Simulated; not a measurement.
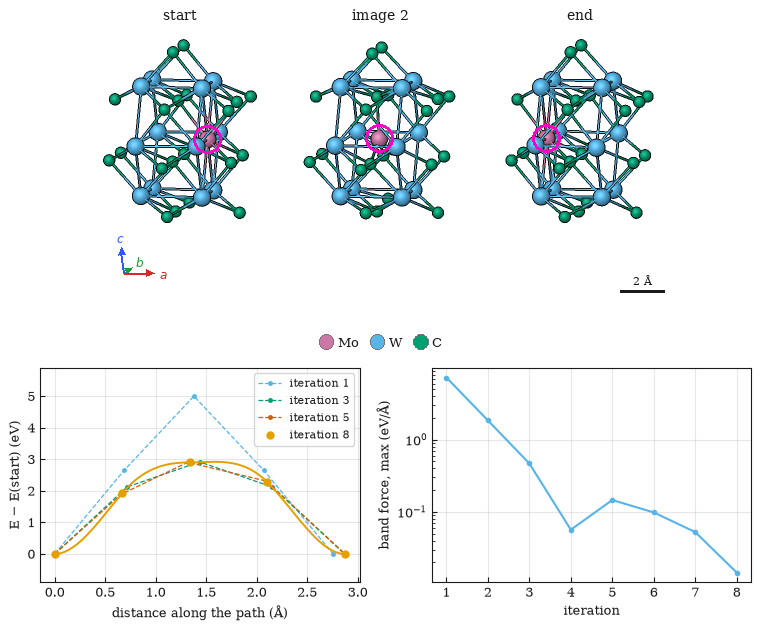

A search for the minimum-energy path of a defect cell of composition MoW6C8 (15 atoms in the cell) by the nudged elastic band. Images are numbered from 0 (start) to 4 (end). The plot follows the band through its iterations. Style: ball-and-stick. Shown: the atoms within 4.4 Å of the middle of the path, slightly off an axis. The moving atom is ringed, with any periodic copies. Bonds to atoms that aren't drawn are left out.

Computed with DFT PBEsol, scalar-relativistic, plane waves, PAW.

Input file:
```yaml
crystal:
  lattice:
    - [0.0, 0.0, -5.6555137123]
    - [-2.8984787826, -5.020312516, 0.0]
    - [-2.8984787825, 5.0203125161, 0.0]
  atoms:
    - { symbol: Mo, position: [0.5, 0.5, 0.5] }
    - { symbol: W, position: [0.5, 0.4993231601, -0.00033842] }
    - { symbol: W, position: [1.0, 0.5097433987, 0.0048716993] }
    - { symbol: W, position: [0.5, 1.00033842, 0.5006768399] }
    - { symbol: W, position: [1.0, 0.9951283007, 0.4902566013] }
    - { symbol: W, position: [0.5, 1.00033842, -0.00033842] }
    - { symbol: W, position: [1.0, 0.9951283007, 0.0048716993] }
    - { symbol: C, position: [0.2368599327, 0.1666666667, 0.8333333333] }
    - { symbol: C, position: [0.7631400673, 0.1666666667, 0.8333333333] }
    - { symbol: C, position: [0.2598412884, 0.1502876006, 0.3251438003] }
    - { symbol: C, position: [0.7401587116, 0.1502876006, 0.3251438003] }
    - { symbol: C, position: [0.2598412884, 0.6748561997, 0.8497123994] }
    - { symbol: C, position: [0.7401587116, 0.6748561997, 0.8497123994] }
    - { symbol: C, position: [0.2598412884, 0.6748561997, 0.3251438003] }
    - { symbol: C, position: [0.7401587116, 0.6748561997, 0.3251438003] }
basis:
  ecutwfc: 420
  xc_grid: 2
kpoints:
  mp_grid: { grid: [4, 5, 5], shift: [0.5, 0.0, 0.0] }
hamiltonian:
  xc: pbesol
scf:
  occupations: { method: gaussian, width: 0.1 }
output:
  forces: true
neb:
  images: 3
  f_tol: 0.05
  max_iterations: 70
  order_check: false
  final_atoms:
    - { symbol: Mo, position: [0.0, 0.5, 0.5] }
    - { symbol: W, position: [0.5, 0.5097433986, 0.0048716993] }
    - { symbol: W, position: [1.0, 0.4993231595, -0.0003384202] }
    - { symbol: W, position: [0.5, 0.9951283007, 0.4902566014] }
    - { symbol: W, position: [1.0, 1.0003384202, 0.5006768405] }
    - { symbol: W, position: [0.5, 0.9951283007, 0.0048716993] }
    - { symbol: W, position: [1.0, 1.0003384202, -0.0003384202] }
    - { symbol: C, position: [0.2631400632, 0.1666666667, 0.8333333333] }
    - { symbol: C, position: [0.7368599368, 0.1666666667, 0.8333333333] }
    - { symbol: C, position: [0.2401587109, 0.1502876013, 0.3251438006] }
    - { symbol: C, position: [0.7598412891, 0.1502876013, 0.3251438006] }
    - { symbol: C, position: [0.2401587109, 0.6748561994, 0.8497123987] }
    - { symbol: C, position: [0.7598412891, 0.6748561994, 0.8497123987] }
    - { symbol: C, position: [0.2401587109, 0.6748561994, 0.3251438006] }
    - { symbol: C, position: [0.7598412891, 0.6748561994, 0.3251438006] }
```

Command:
```bash
dft run input.yaml --threads 4 --pin off --max-ram 8192MiB --backend cpu --events-out ev --progress --plain --runs-dir out
```

**Judge this run.**

The run is converged, with reservations. The band converged in 8 iterations. The largest component of the band force went from 7.3 to 0.014 eV/Å. The climbing image converged on the top of the path. Its curvatures weren't checked. The first iteration put the highest image at 5.00 eV. The barrier is about 2.90 eV in both directions, with image 2 at the top; the ends have the same energy.

Limits of the set-up: the periodic images lie only 5.7 Å apart, so the values are limited by the cell's size.

The run took 4 min on 4 threads of Intel(R) Xeon(R) 6975P-C (Granite Rapids), on a shared host, peak memory 2.2 GiB.
